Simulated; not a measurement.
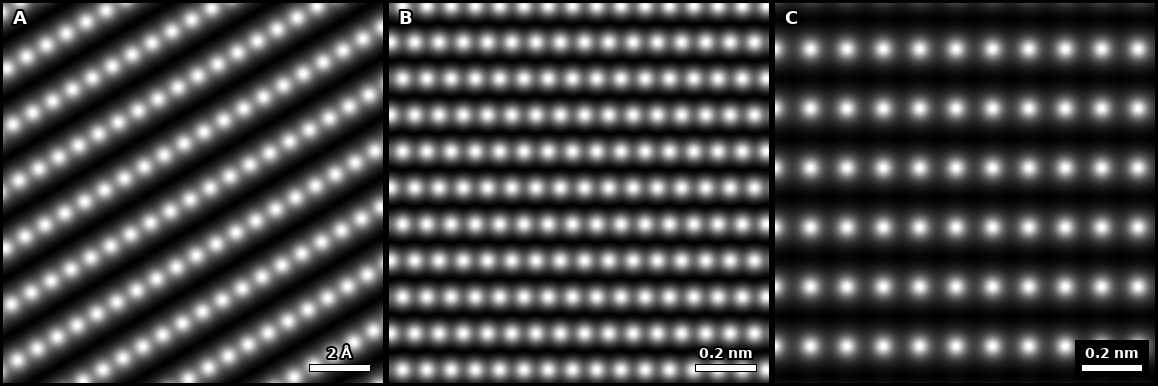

Three views of Co (Fm-3m, No. 225) along different zone axes. Computed as the sum of neutral-atom potentials (tabulated electron scattering factors, B = 0.5 Å²) projected along the beam and smoothed by 0.25 Å; brighter is more positive. The display is stretched by a gamma of 0.7; percentages refer to the linear signal. Atomic positions: coordinates from a relaxation with DFT PBE, scalar-relativistic, plane waves, PAW.

```yaml
crystal:
  lattice:
    - [3.52192, 0.00000, 0.00000]
    - [0.00000, 3.52192, 0.00000]
    - [0.00000, 0.00000, 3.52192]
  atoms:
    - { symbol: Co, position: [0.00000, 0.00000, 0.00000] }
    - { symbol: Co, position: [0.00000, 0.50000, 0.50000] }
    - { symbol: Co, position: [0.50000, 0.00000, 0.50000] }
    - { symbol: Co, position: [0.50000, 0.50000, 0.00000] }
```

**Match the panels to the zone axes [210], [211] and [221].**

A is [210]: projected cell 0.79 × 1.76 Å, 90°, plane group p2mm. B is [221]: projected cell 0.83 × 1.31 Å, 108°, plane group c2mm. C is [211]: projected cell 1.25 × 2.03 Å, 90°, plane group p2mm.

The PBE cell relaxation behind this took 29 s on one thread (processor not recorded). The program was a development build.
